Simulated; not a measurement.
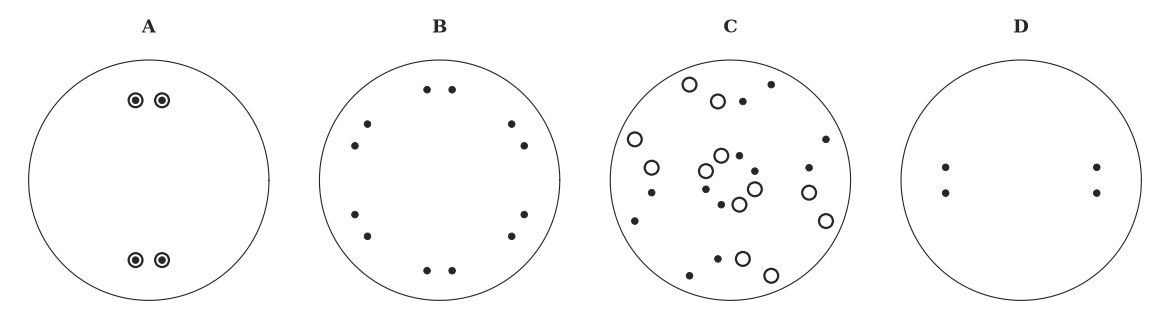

Stereographic projection: filled dots lie in the upper hemisphere, open rings in the lower. Each shows the poles of one general form. The c axis points at the viewer. Computed from the symmetry of the structures below (computed or model cells, partly hypothetical).

Question: Match each stereogram to its crystal.
1. Be5Fe, F-43m (No. 216)
2. Hg, No. 63, Cmcm
3. Zn2CdS3, No. 44, Imm2
4. GaN, No. 186, P6_3mc

Answer: A is 2 (point group mmm); B is 4 (point group 6mm); C is 1 (point group -43m); D is 3 (point group mm2).

Time and hardware: 4 timed runs behind this took 44 s to 5.2 min of wall time each, on one thread of Arm Neoverse V2 or Intel Xeon 6975P-C (Granite Rapids). Shared hosts; development build.
